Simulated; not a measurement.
## Geometry relaxation of W (part 1 of 2)

The run: geometry relaxation of W (slab, 4 atoms in the cell). Method and program: DFT r2SCAN, scalar-relativistic, plane waves, PAW, no spin polarisation.

The structure derives from an entry of the Crystallography Open Database. The input holds or restrains some coordinates. It belongs to a series of runs on one base structure; here: clean slab, lower half held. Figures and captions count atoms from 1; the log counts them from 0 in places.

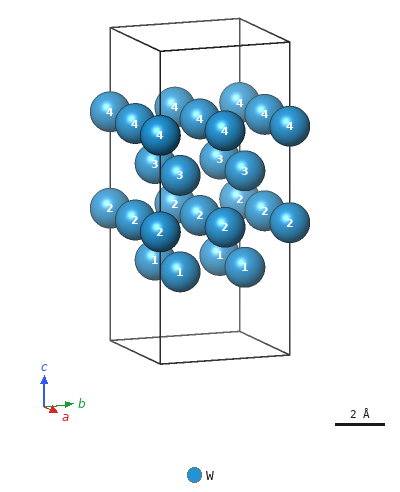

Figure 1. The starting structure (spheres-only view of the 2 × 2 repeat of the cell, with the vacuum cut short, seen slightly off an axis; atoms are numbered from 1 in the order of the input). An atom can appear more than once, as a periodic image.

Input:
```yaml
crystal:
  lattice:
    - [2.8405558792, 0.0, 0.0]
    - [0.0, 2.8405558792, 0.0]
    - [0.0, 0.0, 23.0257289735]
  atoms:
    - { symbol: W, position: [0.5, 0.5, 0.3691522648] }
    - { symbol: W, position: [0.0, 0.0, 0.4563840883] }
    - { symbol: W, position: [0.5, 0.5, 0.5436159117] }
    - { symbol: W, position: [0.0, 0.0, 0.6308477352] }
basis:
  ecutwfc: 500
kpoints:
  mp_grid: { grid: [10, 10, 1] }
hamiltonian:
  xc: r2scan
scf:
  occupations: { method: gaussian, width: 0.1 }
output:
  forces: true
  eigenvalues: true
  write_density: true
  write_potential: true
  elf: true
  volumetric_format: npy
relax:
  adjacent_minimum: "off"
  f_tol: 0.03
  max_steps: 70
  constraints: [{ sites: [0, 1] }]
efield:
  axis: 3
  dipole_correction: true
  ramp_width: 0.04
```

Run on 2 threads of Arm Neoverse V2, 24 GiB of memory available, shared host.

Launched with:
```bash
dft run input.yaml --threads 2 --pin off --max-ram 5120MiB --backend cpu --events-out ev --progress --plain --runs-dir out
```

Log:
```
Engine: dft, aarch64-unknown-linux-gnu
Pseudopotentials: kind: paw
Pseudopotential: W, paw, valence charge 14, recommended cutoff 500 eV (meta_gga), W.paw
Functional definition: r2SCAN
  parameter k0 = 0.174
  parameter k1 = 0.065
  parameter a1 = 4.9479
  exchange = r2scan_x(k0 = k0, k1 = k1, a1 = a1)
  correlation = r2scan_c
Crystal: 4 atoms, lattice volume = 185.789 Å³
Basis set: ecut = 500 eV, 4763 PW (Γ), exchange–correlation on 96×96×720 points (64 copies of the dense FFT grid, shifted against one another)
Bands: 34, of which v1, the nominal top of the filled ones, is band 28 counted from 1 (27 counted from 0)
Symmetry: 8 space group operations
k-points: 21 of 100
Non-local potential: W, projectors of the file, l = 0: 3, l = 1: 2, l = 2: 2, l = 3: 1
PAW form: soft (Blöchl's): semilocal exchange-correlation on the pseudo side does not see the compensation charge
PAW frozen core: W, regenerated for the run's functional (the file was generated under x = pbe(κ = 0.804, μ = 0.2195149727645171), c = pbe(β = 0.06672455060314922))
PAW one-centre angular grid: W, 590 points (default); XC on 160 Gauss nodes
Initial density: superposition of atomic densities (neutral atoms: chi_scale 0, normalization atom), corrected by the library's trained network
Initial wavefunctions: pseudopotential atomic-orbital guess
Functional: x = r2scan, c = r2scan; τ floored in thin density (d = 2e-4 eV/Å³)
SCF iter   1: F=—  HF=-41583.512405 eV  |F-HF|=—  |Δ(HF+E_count)|=         —  Δρ=1.56e-2  dr2=4.87e0  dr2_τ=2.31e-1  ethr=1.77e-3  p=-0.000 e·Å  D=-2.04e-14 V/Å  ΔV_dip=0.00 eV  dr2_dipole=3.37e-7  V_vac-E_F(+/−)=4.93/4.93 eV  ⟨swp⟩=8.1  Hψ=3576  notcnv=0
efield: sawtooth ramp at fractional position 0.9800 (placed from the atoms, in the widest stretch of the axis that holds none; the zero of the levels goes with the place), width 0.0400; the density the first Hamiltonian is built on has a dipole p = -0.000 e·Å; the dipole correction subtracts the counter field D = -2.04e-14 V/Å, which shifts the + side's vacuum level by +0.00 eV against the − side's; the planar-averaged density in the ramp window peaks in size at 4.5e-6 e/Å³
preconditioner: auto → LDOS  [metal: Δε(μ)=0.046 eV  Ē_g=4.254 eV  σ=0.100 eV  W_gap=0.25  n_scr=28 (ndim 8)  ℏωp=13.3 eV  f_vac=0.562  D(μ)=7.70/eV (n_scr^D=64)  β→1.0]
SCF iter   2: F=—  HF=-41583.365962 eV  |F-HF|=—  |Δ(HF+E_count)|=   1.46e-1  Δρ=3.86e-3  dr2=1.60e-1  dr2_τ=3.37e-2  ethr=1.77e-3  p=-0.000 e·Å  D=-1.74e-5 V/Å  ΔV_dip=0.00 eV  dr2_dipole=6.52e-8  V_vac-E_F(+/−)=4.76/4.76 eV  ⟨swp⟩=2.2  Hψ=991  notcnv=0  defer=20
SCF iter   3: F=—  HF=-41583.389551 eV  |F-HF|=—  |Δ(HF+E_count)|=   2.36e-2  Δρ=1.60e-3  dr2=5.05e-2  dr2_τ=2.05e-4  ethr=2.85e-4  p=-0.000 e·Å  D=-3.26e-6 V/Å  ΔV_dip=0.00 eV  dr2_dipole=1.92e-8  V_vac-E_F(+/−)=4.77/4.77 eV  ⟨swp⟩=2.0  Hψ=874  notcnv=0  defer=20
SCF iter   4: F=—  HF=-41583.388224 eV  |F-HF|=—  |Δ(HF+E_count)|=   1.33e-3  Δρ=4.10e-4  dr2=2.13e-3  dr2_τ=4.09e-5  ethr=9.02e-5  p=-0.000 e·Å  D=-8.10e-6 V/Å  ΔV_dip=0.00 eV  dr2_dipole=1.35e-8  V_vac-E_F(+/−)=4.74/4.74 eV  ⟨swp⟩=1.5  Hψ=736  notcnv=0  defer=20
SCF iter   5: F=—  HF=-41583.388386 eV  |F-HF|=—  |Δ(HF+E_count)|=   1.62e-4  Δρ=1.37e-4  dr2=9.95e-5  dr2_τ=6.47e-6  ethr=3.80e-6  p=-0.000 e·Å  D=-1.85e-6 V/Å  ΔV_dip=0.00 eV  dr2_dipole=3.52e-11  V_vac-E_F(+/−)=4.74/4.74 eV  ⟨swp⟩=2.5  Hψ=980  notcnv=0  defer=20
SCF iter   6: F=-41583.388379 eV  HF=-41583.388387 eV  |F-HF|=7.94e-6  |Δ(HF+E_count)|=   5.83e-7  Δρ=4.33e-5  dr2=1.21e-5  dr2_τ=5.39e-7  ethr=4.02e-8  p=-0.000 e·Å  D=-1.20e-6 V/Å  ΔV_dip=0.00 eV  dr2_dipole=3.01e-11  V_vac-E_F(+/−)=4.74/4.74 eV  ⟨swp⟩=22.0  Hψ=8763  notcnv=0
SCF 1 converged in 6 iterations: F = -41583.388379 eV  dr2 = 1.21e-5
  greatest PAW one-centre occupation: 0.999 electrons in one spin orbital (limit 2), on the W atom at site 3 (counted from 0), in its partial waves of l = 0
relax step   1: F+E_penalty+E_count = -41583.38837865 eV  Δ(F+E_penalty+E_count) = +0.000e0 eV  max|allowed force component| = 2.712e-1 eV/Å  Δτ_max = 0.0000 Å  (6 SCF iters, dr2 threshold 2.25e-5 eV, accepted)
Initial density: handed on by an earlier stage of this run
Initial wavefunctions: those handed on with the density
iter 1 solved again at ethr=7.33e-4 eV; its pass at ethr=3.10e-3 eV (dr2=4.10e-1 eV) is discarded
SCF iter   1: F=—  HF=-41583.269405 eV  |F-HF|=—  |Δ(HF+E_count)|=         —  Δρ=5.09e-3  dr2=4.29e-1  dr2_τ=4.14e-1  ethr=7.33e-4  p=-0.000 e·Å  D=-1.39e-6 V/Å  ΔV_dip=0.00 eV  dr2_dipole=5.99e-2  V_vac-E_F(+/−)=4.75/4.75 eV  ⟨swp⟩=1.7  Hψ=2341  notcnv=0  defer=20
efield: sawtooth ramp at fractional position 0.9800 (handed on by an earlier solve), width 0.0400; the density the first Hamiltonian is built on has a dipole p = -0.000 e·Å; the dipole correction subtracts the counter field D = -1.39e-6 V/Å, which shifts the + side's vacuum level by +0.00 eV against the − side's; the planar-averaged density in the ramp window peaks in size at 1.0e-6 e/Å³
preconditioner: auto → LDOS  [metal: Δε(μ)=0.005 eV  Ē_g=4.203 eV  σ=0.100 eV  W_gap=0.03  n_scr=28 (ndim 8)  ℏωp=13.3 eV  f_vac=0.561  D(μ)=4.92/eV (n_scr^D=16)  β→1.0]
SCF iter   2: F=—  HF=-41583.381940 eV  |F-HF|=—  |Δ(HF+E_count)|=   1.13e-1  Δρ=3.04e-3  dr2=4.96e-2  dr2_τ=5.12e-3  ethr=7.33e-4  p=0.007 e·Å  D=6.60e-3 V/Å  ΔV_dip=-0.15 eV  dr2_dipole=4.12e-3  V_vac-E_F(+/−)=4.60/4.75 eV  ⟨swp⟩=2.3  Hψ=1062  notcnv=0  defer=20
SCF iter   3: F=—  HF=-41583.377352 eV  |F-HF|=—  |Δ(HF+E_count)|=   4.59e-3  Δρ=1.07e-3  dr2=1.40e-2  dr2_τ=3.81e-4  ethr=8.86e-5  p=0.004 e·Å  D=3.64e-3 V/Å  ΔV_dip=-0.08 eV  dr2_dipole=2.26e-3  V_vac-E_F(+/−)=4.66/4.74 eV  ⟨swp⟩=3.0  Hψ=1334  notcnv=0  defer=20
SCF iter   4: F=—  HF=-41583.377472 eV  |F-HF|=—  |Δ(HF+E_count)|=   1.20e-4  Δρ=4.48e-4  dr2=2.78e-3  dr2_τ=2.07e-5  ethr=2.50e-5  p=0.004 e·Å  D=4.08e-3 V/Å  ΔV_dip=-0.09 eV  dr2_dipole=4.70e-4  V_vac-E_F(+/−)=4.65/4.74 eV  ⟨swp⟩=1.8  Hψ=806  notcnv=0  defer=20
SCF iter   5: F=—  HF=-41583.377516 eV  |F-HF|=—  |Δ(HF+E_count)|=   4.39e-5  Δρ=1.18e-4  dr2=4.68e-5  dr2_τ=1.66e-6  ethr=4.97e-6  p=0.005 e·Å  D=4.47e-3 V/Å  ΔV_dip=-0.10 eV  dr2_dipole=4.33e-6  V_vac-E_F(+/−)=4.64/4.74 eV  ⟨swp⟩=1.7  Hψ=787  notcnv=0  defer=23
SCF iter   6: F=—  HF=-41583.377525 eV  |F-HF|=—  |Δ(HF+E_count)|=   8.90e-6  Δρ=4.53e-5  dr2=7.87e-6  dr2_τ=5.38e-7  ethr=8.36e-8  p=0.005 e·Å  D=4.61e-3 V/Å  ΔV_dip=-0.11 eV  dr2_dipole=1.90e-7  V_vac-E_F(+/−)=4.64/4.74 eV  ⟨swp⟩=2.7  Hψ=1055  notcnv=0  defer=23
SCF iter   7: F=-41583.377524 eV  HF=-41583.377527 eV  |F-HF|=3.36e-6  |Δ(HF+E_count)|=   2.18e-6  Δρ=1.90e-5  dr2=3.13e-6  dr2_τ=1.21e-7  ethr=8.21e-9  p=0.005 e·Å  D=4.72e-3 V/Å  ΔV_dip=-0.11 eV  dr2_dipole=5.63e-7  V_vac-E_F(+/−)=4.63/4.74 eV  ⟨swp⟩=19.8  Hψ=7308  notcnv=0
SCF 2 converged in 7 iterations: F = -41583.377524 eV  dr2 = 3.13e-6
  greatest PAW one-centre occupation: 0.999 electrons in one spin orbital (limit 2), on the W atom at site 0 (counted from 0), in its partial waves of l = 0
relax step   2: F+E_penalty+E_count = -41583.37752360 eV  Δ(F+E_penalty+E_count) = +1.086e-2 eV  max|allowed force component| = 6.272e-1 eV/Å  Δτ_max = 0.0420 Å  (7 SCF iters, dr2 threshold 4.60e-6 eV, rejected (line search))
iter 1 solved again at ethr=4.29e-4 eV; its pass at ethr=3.10e-3 eV (dr2=2.40e-1 eV) is discarded
SCF iter   1: F=—  HF=-41583.343524 eV  |F-HF|=—  |Δ(HF+E_count)|=         —  Δρ=3.40e-3  dr2=2.31e-1  dr2_τ=1.72e-1  ethr=4.29e-4  p=0.005 e·Å  D=4.72e-3 V/Å  ΔV_dip=-0.11 eV  dr2_dipole=4.35e-2  V_vac-E_F(+/−)=4.63/4.74 eV  ⟨swp⟩=1.4  Hψ=2080  notcnv=0  defer=22
efield: sawtooth ramp at fractional position 0.9800 (handed on by an earlier solve), width 0.0400; the density the first Hamiltonian is built on has a dipole p = 0.005 e·Å; the dipole correction subtracts the counter field D = 4.72e-3 V/Å, which shifts the + side's vacuum level by -0.11 eV against the − side's; the planar-averaged density in the ramp window peaks in size at 4.3e-7 e/Å³
preconditioner: auto → LDOS  [metal: Δε(μ)=0.025 eV  Ē_g=4.188 eV  σ=0.100 eV  W_gap=0.14  n_scr=28 (ndim 8)  ℏωp=13.3 eV  f_vac=0.561  D(μ)=5.46/eV (n_scr^D=36)  β→1.0]
SCF iter   2: F=—  HF=-41583.392299 eV  |F-HF|=—  |Δ(HF+E_count)|=   4.88e-2  Δρ=1.86e-3  dr2=1.90e-2  dr2_τ=1.98e-3  ethr=4.12e-4  p=0.001 e·Å  D=5.98e-4 V/Å  ΔV_dip=-0.01 eV  dr2_dipole=1.80e-3  V_vac-E_F(+/−)=4.74/4.75 eV  ⟨swp⟩=2.1  Hψ=997  notcnv=0  defer=22
SCF iter   3: F=—  HF=-41583.391166 eV  |F-HF|=—  |Δ(HF+E_count)|=   1.13e-3  Δρ=6.87e-4  dr2=4.39e-3  dr2_τ=2.44e-4  ethr=3.40e-5  p=0.002 e·Å  D=2.42e-3 V/Å  ΔV_dip=-0.06 eV  dr2_dipole=3.04e-4  V_vac-E_F(+/−)=4.69/4.75 eV  ⟨swp⟩=3.1  Hψ=1339  notcnv=0  defer=22
SCF iter   4: F=—  HF=-41583.391119 eV  |F-HF|=—  |Δ(HF+E_count)|=   4.63e-5  Δρ=2.39e-4  dr2=4.21e-4  dr2_τ=5.41e-6  ethr=7.84e-6  p=0.002 e·Å  D=1.89e-3 V/Å  ΔV_dip=-0.04 eV  dr2_dipole=3.89e-5  V_vac-E_F(+/−)=4.71/4.75 eV  ⟨swp⟩=2.0  Hψ=902  notcnv=0  defer=22
SCF iter   5: F=—  HF=-41583.391161 eV  |F-HF|=—  |Δ(HF+E_count)|=   4.20e-5  Δρ=5.93e-5  dr2=1.35e-5  dr2_τ=9.39e-7  ethr=7.52e-7  p=0.002 e·Å  D=1.75e-3 V/Å  ΔV_dip=-0.04 eV  dr2_dipole=3.43e-6  V_vac-E_F(+/−)=4.71/4.75 eV  ⟨swp⟩=2.1  Hψ=851  notcnv=0  defer=22
SCF iter   6: F=—  HF=-41583.391228 eV  |F-HF|=—  |Δ(HF+E_count)|=   6.67e-5  Δρ=2.30e-5  dr2=3.00e-6  dr2_τ=7.94e-8  ethr=2.42e-8  p=0.002 e·Å  D=1.75e-3 V/Å  ΔV_dip=-0.04 eV  dr2_dipole=6.99e-7  V_vac-E_F(+/−)=4.71/4.75 eV  ⟨swp⟩=2.8  Hψ=1323  notcnv=0  defer=22
SCF iter   7: F=—  HF=-41583.391228 eV  |F-HF|=—  |Δ(HF+E_count)|=   2.69e-7  Δρ=7.68e-6  dr2=2.33e-7  dr2_τ=2.37e-8  ethr=5.35e-9  p=0.002 e·Å  D=1.72e-3 V/Å  ΔV_dip=-0.04 eV  dr2_dipole=4.96e-8  V_vac-E_F(+/−)=4.71/4.75 eV  ⟨swp⟩=2.0  Hψ=921  notcnv=0  defer=22
SCF iter   8: F=-41583.391228 eV  HF=-41583.391228 eV  |F-HF|=4.42e-9  |Δ(HF+E_count)|=   1.04e-8  Δρ=2.44e-6  dr2=1.73e-8  dr2_τ=3.72e-10  ethr=1.79e-10  p=0.002 e·Å  D=1.73e-3 V/Å  ΔV_dip=-0.04 eV  dr2_dipole=6.72e-10  V_vac-E_F(+/−)=4.71/4.75 eV  ⟨swp⟩=17.5  Hψ=6543  notcnv=0
SCF 3 converged in 8 iterations: F = -41583.391228 eV  dr2 = 1.73e-8
relax step   3: F+E_penalty+E_count = -41583.39122844 eV  Δ(F+E_penalty+E_count) = -2.850e-3 eV  max|allowed force component| = 2.996e-2 eV/Å  Δτ_max = 0.0205 Å  (8 SCF iters, accepted)
iter 1 solved again at ethr=3.10e-11 eV; its pass at ethr=3.10e-3 eV (dr2=1.73e-8 eV) is discarded
SCF iter   1: F=—  HF=-41583.391228 eV  |F-HF|=—  |Δ(HF+E_count)|=         —  Δρ=2.44e-6  dr2=1.73e-8  dr2_τ=3.72e-10  ethr=3.10e-11  p=0.002 e·Å  D=1.73e-3 V/Å  ΔV_dip=-0.04 eV  dr2_dipole=6.72e-10  V_vac-E_F(+/−)=4.71/4.75 eV  ⟨swp⟩=1.0  Hψ=2820  notcnv=0
efield: sawtooth ramp at fractional position 0.9800 (kept from the solve that this one continues, or follows in the run), width 0.0400; the density the first Hamiltonian is built on has a dipole p = 0.002 e·Å; the dipole correction subtracts the counter field D = 1.73e-3 V/Å, which shifts the + side's vacuum level by -0.04 eV against the − side's; the planar-averaged density in the ramp window peaks in size at 5.5e-7 e/Å³
preconditioner: auto → LDOS  [metal: Δε(μ)=0.013 eV  Ē_g=4.191 eV  σ=0.100 eV  W_gap=0.07  n_scr=28 (ndim 8)  ℏωp=13.3 eV  f_vac=0.561  D(μ)=5.19/eV (n_scr^D=28)  β→1.0]
SCF iter   2: F=-41583.391228 eV  HF=-41583.391228 eV  |F-HF|=3.67e-9  |Δ(HF+E_count)|=   8.59e-9  Δρ=9.12e-7  dr2=4.02e-9  dr2_τ=2.25e-10  ethr=3.09e-11  p=0.002 e·Å  D=1.73e-3 V/Å  ΔV_dip=-0.04 eV  dr2_dipole=9.10e-10  V_vac-E_F(+/−)=4.71/4.75 eV  ⟨swp⟩=11.0  Hψ=4984  notcnv=0
SCF 4 converged in 2 iterations: F = -41583.391228 eV  dr2 = 4.02e-9
```

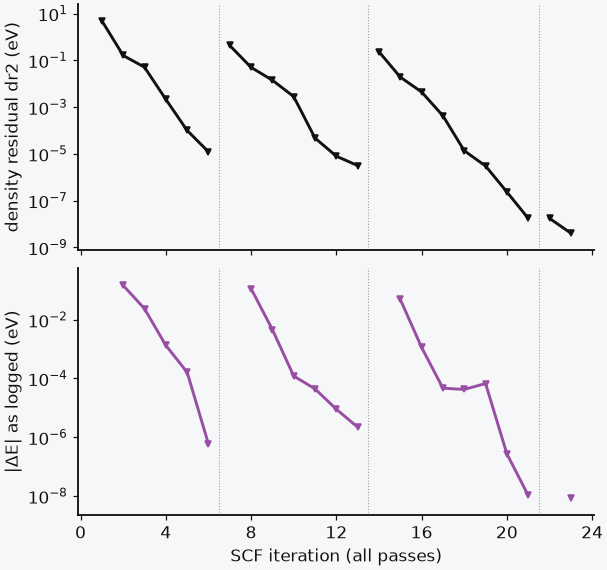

Figure 2. Convergence of the self-consistent field: density residual dr2 and size of the energy change against the SCF iteration. Dotted lines part the SCF passes that the log prints in full.

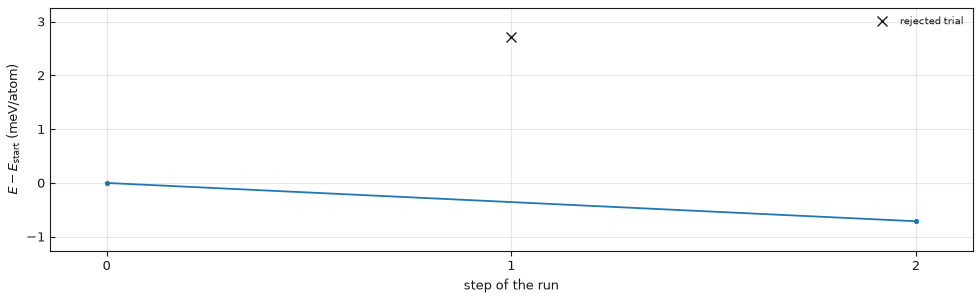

Figure 3. Progress of the restrained relaxation, step by step (the first geometry is step 0 here and step 1 in the log).
